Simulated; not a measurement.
**Run report: TiH, single-point calculation**

- system: TiH (2 atoms in the cell)
- method: DFT PBEsol, scalar-relativistic, plane waves, PAW, no spin polarisation

The structure derives from a Materials Project entry. It belongs to a series of runs on one base structure; here: strain -0.030 along x and y, -0.030 along z, atoms carried along. Figures and captions count atoms from 1; the log counts them from 0 in places.

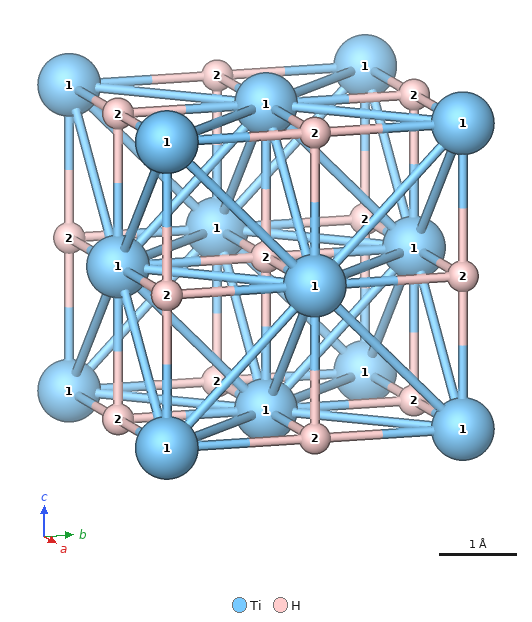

Figure 1. The input geometry (ball-and-stick view of the cell 4 times as large as that of the calculation, set on its symmetry axes, seen slightly off an axis; atoms are numbered from 1 in the order of the input).

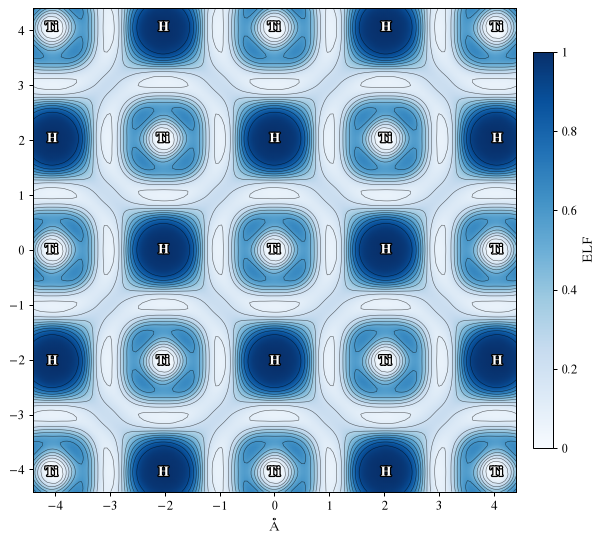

Figure 2. Electron localisation function on the (001) plane of the conventional cell. The plane passes through Ti and H nuclei. Ti–H (2.03 Å): the ELF climbs to about 1 towards the hydrogen. Ti–Ti (2.87 Å): the ELF is about 0.20 at the midpoint; no localised pair between them. The strong features right at Ti lie inside the PAW spheres (semicore, d or f shells) and say nothing about bonding. In a PAW calculation such maps are meaningful between the atoms, not at the nuclei.

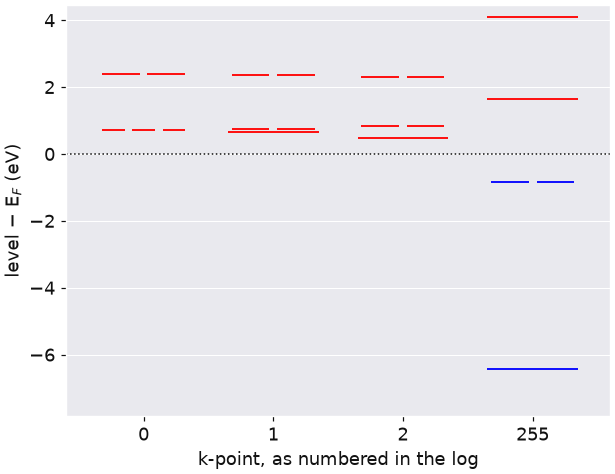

Figure 3. Kohn–Sham levels near the Fermi level (dotted) at the few k-points that the log prints; levels within 0.02 eV of each other stand side by side. The system is metallic on the full mesh.

These pictures come from the run below.

Input
```yaml
crystal:
  lattice:
    - [0.0, 2.0270063034, 2.0270063034]
    - [2.0270063034, 0.0, 2.0270063034]
    - [2.0270063034, 2.0270063034, 0.0]
  atoms:
    - { symbol: Ti, position: [0.0, 0.0, 0.0] }
    - { symbol: H, position: [0.5, 0.5, 0.5] }
basis:
  ecutwfc: 420
kpoints:
  mp_grid: { grid: [20, 20, 20] }
hamiltonian:
  xc: pbesol
scf:
  occupations: { method: gaussian, width: 0.15 }
output:
  forces: true
  stress: true
  eigenvalues: true
  write_density: true
  write_potential: true
  elf: true
  volumetric_format: npy
```

Command:
```bash
dft run input.yaml --threads 1 --pin off --max-ram 1228MiB --backend cpu --events-out ev --progress --plain --runs-dir out
```

Log
```
Engine: dft, aarch64-unknown-linux-gnu
Pseudopotentials: kind: paw
Pseudopotential: Ti, paw, valence charge 12, recommended cutoff 420 eV (normal), Ti.paw
Pseudopotential: H, paw, valence charge 1, recommended cutoff 420 eV (normal), H.paw
Functional definition: PBEsol
  exchange = pbesol_x
  correlation = pbesol_c
Crystal: 2 atoms, lattice volume = 16.657 Å³
Basis set: ecut = 420 eV, 331 PW (Γ), exchange–correlation on 40×40×40 points (8 copies of the dense FFT grid, shifted against one another)
Bands: 11, of which v1, the nominal top of the filled ones, is band 7 counted from 1 (6 counted from 0)
Symmetry: 48 space group operations
Space group: Fm-3m (ITA 225), of the structure as read, at distance tolerance 2.6e-5 Å
k-points: 256 of 8000
Non-local potential: Ti, projectors of the file, l = 0: 3, l = 1: 2, l = 2: 3, l = 3: 1
Non-local potential: H, projectors of the file, l = 0: 2, l = 1: 1
PAW form: soft (Blöchl's): semilocal exchange-correlation on the pseudo side does not see the compensation charge
PAW frozen core: Ti, regenerated for the run's functional, and the local potential with it (the file was generated under x = pbe(κ = 0.804, μ = 0.2195149727645171), c = pbe(β = 0.06672455060314922))
PAW one-centre angular grid: Ti, 590 points (default); XC on 64 Gauss nodes
PAW one-centre angular grid: H, 110 points (default); XC on 64 Gauss nodes
Initial density: superposition of atomic densities (neutral atoms: chi_scale 0, normalization atom), corrected by the library's trained network
Initial wavefunctions: pseudopotential atomic-orbital guess
Functional: x = pbesol(κ = 0.804, μ = 0.12345679012345678), c = pbesol(β = 0.046)
SCF iter   1: F=—  HF=-2490.318660 eV  |F-HF|=—  |Δ(HF+E_count)|=         —  Δρ=1.10e-2  dr2=1.63e-2  ethr=1.77e-3  ⟨swp⟩=4.2  Hψ=14279  notcnv=0
preconditioner: auto → none  [metal: Δε(μ)=0.011 eV  Ē_g=7.200 eV  σ=0.150 eV  W_gap=0.04  n_scr=0 (ndim 8)  ℏωp=20.3 eV  f_vac=0.000  D(μ)=1.74/eV (n_scr^D=14)]
SCF iter   2: F=—  HF=-2490.313187 eV  |F-HF|=—  |Δ(HF+E_count)|=   5.47e-3  Δρ=3.43e-3  dr2=1.53e-3  ethr=1.25e-4  ⟨swp⟩=2.7  Hψ=6308  notcnv=0  defer=15
SCF iter   3: F=—  HF=-2490.312811 eV  |F-HF|=—  |Δ(HF+E_count)|=   3.76e-4  Δρ=1.34e-3  dr2=2.43e-4  ethr=1.18e-5  ⟨swp⟩=2.1  Hψ=3384  notcnv=0  defer=15
SCF iter   4: F=—  HF=-2490.312760 eV  |F-HF|=—  |Δ(HF+E_count)|=   5.07e-5  Δρ=3.04e-4  dr2=4.71e-6  ethr=1.87e-6  ⟨swp⟩=2.9  Hψ=4380  notcnv=0  defer=15
SCF iter   5: F=—  HF=-2490.312766 eV  |F-HF|=—  |Δ(HF+E_count)|=   5.59e-6  Δρ=1.67e-5  dr2=1.51e-8  ethr=3.63e-8  ⟨swp⟩=2.0  Hψ=4419  notcnv=0  defer=15
SCF iter   6: F=-2490.312766 eV  HF=-2490.312766 eV  |F-HF|=1.29e-10  |Δ(HF+E_count)|=   4.13e-9  Δρ=1.23e-6  dr2=2.27e-10  ethr=1.16e-10  ⟨swp⟩=4.5  Hψ=12907  notcnv=0
SCF 1 converged in 6 iterations: F = -2490.312766 eV  dr2 = 2.27e-10
  greatest PAW one-centre occupation: 0.999 electrons in one spin orbital (limit 2), on the Ti atom at site 0 (counted from 0), in its partial waves of l = 0
SCF converged after 6 iterations
Free energy (F): -2490.312766 eV
Harris-Foulkes:  -2490.312766 eV  (|F-HF|=1.29e-10)
Internal energy: -2490.292640 eV  (E = F + TS)
E sigma→0 (E₀):  -2490.302703 eV
Entropy (-TS):   -0.020126 eV (-10.063 meV/atom)
Fermi energy:    15.068497 eV
--- Per-component energies (eV) ---
  E_band       = -129.010501
  E_kinetic    = 291.023055
  E_local      = -744.979314  (includes V_loc(G=0)·N_el)
  E_nonlocal   = 11.021157
  E_hartree    = 310.993456
  E_xc         = -107.727074
  E_vxc        = -135.960899  (∫ρ·V_xc dr)
  E_paw        = -1023.637463  (= ΣΔE_a)
  E_vpaw       = -172.099911  (= ΣTr[D̂ρ^β])
  E_aug_tail   = -0.001052  (compensation charges beyond the density's cutoff)
  E_ewald      = -1227.124790
  E_core_change = 0.139384  (= ΣΔE_core)
  E_smearing   = -0.020126  (= −TS)
  E_closure    = 0.000000  (closes the sum)
  Σ components = -2490.312766   (vs F -2490.312766, Δ=0.00e0)
--- Forces (eV/Å), atoms counted from 1 ---
  atom   1  Ti    -0.00000000     0.00000000    -0.00000000
  atom   2  H      0.00000000     0.00000000     0.00000000
  max |Σ_I F_I| component: 2.47e-31 eV/Å
--- Stress (GPa, compression-positive) ---
       11.158133       0.000000      -0.000000
       -0.000000      11.158133      -0.000000
       -0.000000       0.000000      11.158133
  P = ⅓ Tr σ = 11.1581 GPa (111.581 kbar)
--- Band table (eV; the first three rows and the last of 256) ---
  k-point 0: bands = ["-41.2401", "-17.1790", "-17.1790", "-17.1790", "5.1670", "15.7802", "15.7802", "15.7802", "17.4702", "17.4702", "26.6243"]
  k-point 1: bands = ["-41.2362", "-17.2013", "-17.1815", "-17.1815", "5.2444", "15.7175", "15.8122", "15.8122", "17.4388", "17.4388", "26.2573"]
  k-point 2: bands = ["-41.2250", "-17.2655", "-17.1888", "-17.1888", "5.4730", "15.5342", "15.8954", "15.8954", "17.3631", "17.3631", "25.4216"]
  k-point 255: bands = ["-41.0284", "-17.7115", "-17.7115", "-17.4923", "8.6305", "14.2342", "14.2342", "16.6956", "19.1691", "21.7835", "22.9899"]
```

Key numbers

```json
{"quantity": "outcome", "value": "converged"}
{"quantity": "space group (tolerance 0.01 Å)", "value": "Fm-3m (225)"}
{"quantity": "electrons treated", "value": "13"}
{"quantity": "free energy", "value": "−2490.3128 eV"}
{"quantity": "Fermi energy", "value": "15.068 eV"}
{"quantity": "gap on the k-point mesh", "value": "none (metallic)"}
{"quantity": "pressure", "value": "11.16 GPa"}
{"quantity": "largest force (length of the vector)", "value": "under 0.001 eV/Å"}
{"quantity": "hardware", "value": "1 thread of Arm Neoverse N1, 98 GiB of memory available, shared host"}
{"quantity": "wall time", "value": "6.2 s"}
{"quantity": "peak memory", "value": "0.33 GiB"}
```

Notes

The cell is under a pressure of 11.2 GPa at this level, so it is not at its volume of zero pressure.
